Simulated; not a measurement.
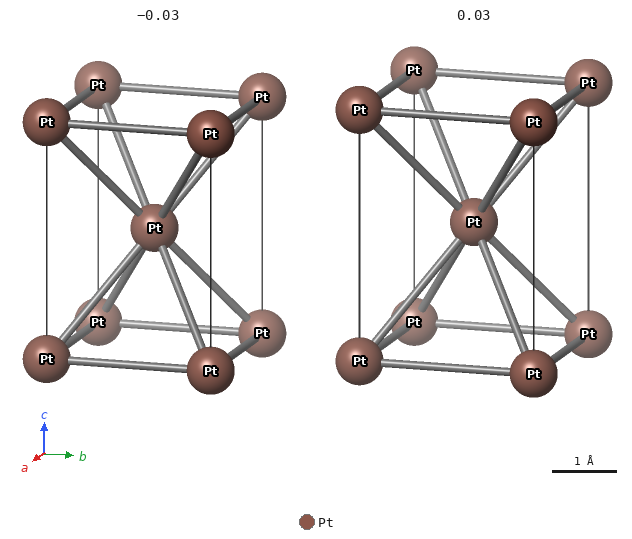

Solid Pt (set up in Fm-3m), under equal strain along all axes (cell held, atoms fixed by symmetry), with energies (extrapolated to zero smearing) counted from the relaxed crystal, which is the row at zero; the cubic crystal is set up in a tetragonal cell with a = a(cubic)/√2 and c = a(cubic). The picture shows the first and the last member. Style: ball-and-stick. Shown: the cell of the calculation, slightly off an axis.

Computed with an electronic-structure code: DFT r2SCAN, scalar-relativistic, plane waves, PAW. Settings: plane-wave cutoff 500 eV; k-point mesh 18 × 18 × 14; occupations gaussian; smearing width 0.1 eV; no spin polarisation.

```csv
strain,energy (meV/atom),a (Å),c (Å)
−0.03,119.10,2.703,3.822
−0.02,?,?,?
−0.01,11.85,2.758,3.901
0.0,0.00,2.786,3.940
0.01,11.51,2.814,3.980
0.02,43.39,2.842,4.019
0.03,92.93,2.870,4.058
```

Q: Fill in the missing row.

A: A parabola through three neighbouring rows (−0.03, −0.01, 0.0) gives, with Lagrange weights, (0.3333)(119.10) + (1.0000)(11.85) + (−0.3333)(0.00) = 51.55 meV/atom. The calculation gives 50.34 meV/atom (a = 2.730 Å, c = 3.861 Å). The estimate is 1.21 meV/atom too high. From the first member to the last: Pt–Pt 2.703 → 2.870 Å.

The whole series:

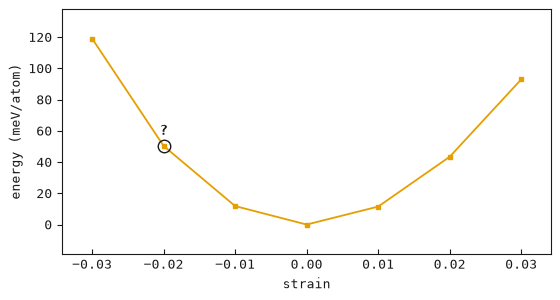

Whether another phase lies lower wasn't checked.

Timing: 7 of the runs behind this (r2SCAN single point; inputs of 2 atoms) took 16 to 31 s of wall time each (median 22 s), on one thread of AMD EPYC 7R43 (Zen 3). Launch command: `dft run input.yaml --threads 1 --pin off --max-ram 2560MiB --backend cpu --events-out ev --progress --plain --runs-dir out`. The hosts were shared, so the times are rough. The program was a development build.
